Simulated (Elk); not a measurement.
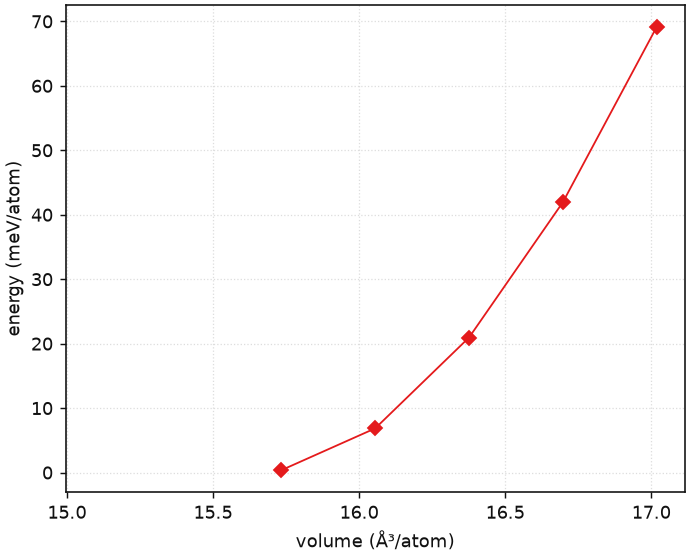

The picture above shows the energy against volume for TiW, space group Cmmm (No. 65).

Cell as given: a = 2.761 Å, b = 2.761 Å, c = 4.468 Å, α = 90.00°, β = 90.00°, γ = 109.49°; 2 atoms.

How it was computed, with Elk 11.2.3 (patched build): all-electron LAPW DFT, no spin polarisation; energies at scaled volumes of the given cell, shape and fractions fixed, counted from the fit's minimum, third-order Birch-Murnaghan fit. Level: PBEsol.

```csv
setting,value
k mesh,10×10×6
occupations,Fermi–Dirac
smearing width,0.05 eV
potentials,APW+lo converged
program settings,rgkmax 10
```

The points at volume 15.09 Å³/atom and 15.41 Å³/atom are left out of the plot. What values does the calculation give there?

```csv
volume (Å³/atom),energy (meV/atom)
15.09,13.24
15.41,2.20
```

Keep in mind: the atomic fractions, and in a volume scan the shape, are frozen while scaling, which makes layered, chain and framework solids too stiff.

Run time: the PBEsol single point behind this (2 atoms in its input) took 58 min (wall time) on 2 threads of AMD EPYC (Zen 3). Launch command: `OMP_NUM_THREADS=2 elk`. The host was shared with other jobs, which can slow a run.
